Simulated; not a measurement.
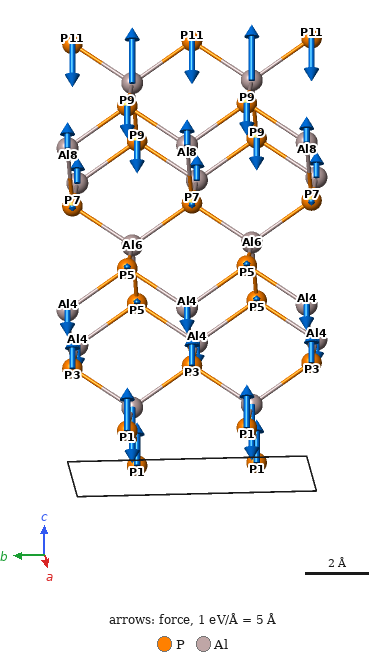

Starting geometry of a slab of composition Al₅P₆ (cut from the F-43m phase) with the computed forces as blue arrows. The picture is a ball-and-stick view of the 1 × 2 repeat of the cell, outlined in the plane, without the vacuum, seen from a free direction.

Case: (1 0 0) slab, atoms relaxed. The slab is the (1 0 0) face of AlP.

The calculation used an electronic-structure code, DFT PBEsol, scalar-relativistic, plane waves, PAW. Set-up: plane-wave cutoff 420 eV; k-point mesh 7 × 7 × 1; occupations gaussian; smearing width 0.05 eV; no spin polarisation; dipole correction; atoms relaxed in a fixed cell; force threshold 0.02 eV/Å; at most 60 steps.

**What follows when this structure is relaxed?**

It isn't relaxed: the largest force vector, on Al atoms, is 0.38 eV/Å. The final displacements follow the starting forces only in part (cosine between the two patterns 0.71). After 2 accepted moves (3 points after the start) the energy has fallen by 21.9 meV per cell of the calculation. Largest force component: 0.38 eV/Å at the start, 0.015 eV/Å at the end. 1 step only repeated the SCF at the same geometry. The largest moves relative to the layer's centre, 0.052 Å, are those of P atoms. Largest moves by element: P 0.052 Å, Al 0.005 Å. The cell stays as it was. Among the contacts that change: Al–P 2.369 → 2.337 Å, Al–P 2.369 → 2.382 Å. Bond angles that change, for instance: P–Al–P 109.5° → 111.7°, Al–P–Al 109.5° → 111.7°. Cost: 71 s on 1 thread of Intel(R) Xeon(R) Platinum 8488C (Sapphire Rapids), with other jobs on the host, peak memory 0.65 GiB.
